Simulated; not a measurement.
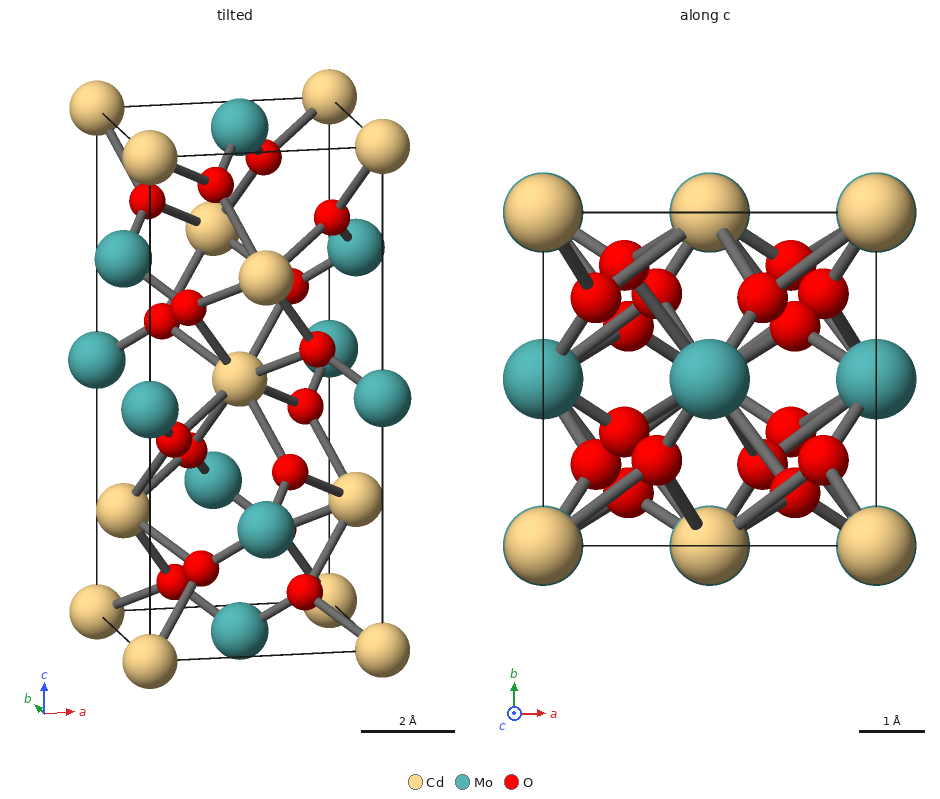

View slightly off an axis and along the c axis, drawn as a ball-and-stick model. Thin lines show the conventional unit cell, with boundary atoms drawn in all their periodic places.

CdMoO₄, space group I4_1/a (No. 88), a = 5.140 Å, b = 5.140 Å, c = 11.110 Å, α = 90.00°, β = 90.00°, γ = 90.00°. The structure was taken from a structure as deposited in the Crystallography Open Database. Earlier steps of the study may have refined or changed the cell and positions. It was the input of a calculation with the program.

This one geometry was computed with an electronic-structure code (DFT, plane waves, PAW) at six levels of theory: PBE, LC-wPBE, LDA, PBE0, HSE06 and dielectric-dependent PBE0 (fraction 1/eps_inf of PBE).

### Which level gives the highest pressure at this volume, and what does that say about its equilibrium volume?

Highest: PBE (7.0 GPa), which points to the largest equilibrium volume. Lowest, with the smallest volume: LC-wPBE (-4.4 GPa) and LDA (-4.6 GPa). Levels within 0.5 GPa of each other can't be told apart.

### How does the band gap change with the level of theory?

LDA: a gap of 2.28 eV, indirect; PBE: a gap of 2.40 eV, indirect; HSE06: a gap of 3.82 eV, indirect; dielectric-dependent PBE0 (fraction 1/eps_inf of PBE): a gap of 4.13 eV, indirect; PBE0: a gap of 4.57 eV, indirect; LC-wPBE: a gap of 9.25 eV, indirect.

### Collect the results in a table.

| level | cutoff (eV) | k-mesh of the run's cell | gap (eV) | pressure (GPa) |
| --- | --- | --- | --- | --- |
| PBE | 420 | 8×8×8 | 2.40 | 7.0 |
| LC-wPBE | 420 | 4×4×4 | 9.25 | -4.4 |
| LDA | 420 | 8×8×8 | 2.28 | -4.6 |
| PBE0 | 420 | 4×4×4 | 4.57 | -0.8 |
| HSE06 | 420 | 4×4×4 | 3.82 | -0.6 |
| dielectric-dependent PBE0 (fraction 1/eps_inf of PBE) | 420 | 4×4×4 | 4.13 | 0.7 |

Gaps are taken on the k-mesh, the band path or extra points of each run.

Time and hardware: 6 timed runs behind this (inputs of 12 atoms) took 15 s to 5.9 min of wall time each (median 3 min), on 4 threads of Arm Neoverse V1. Of these: LDA single point, 15 s; PBE band structure, 19 s; LC-wPBE single point, 93 s; HSE06 single point, 4.4 min; PBE0 single point, 4.4 min. Launch command: `dft run input.yaml --threads 4 --pin off --max-ram 7372MiB --backend cpu --events-out ev --progress --plain --runs-dir out`. The times give a sense of scale, and aren't a controlled comparison. The hosts were shared, so the times are rough. The program was a development build.
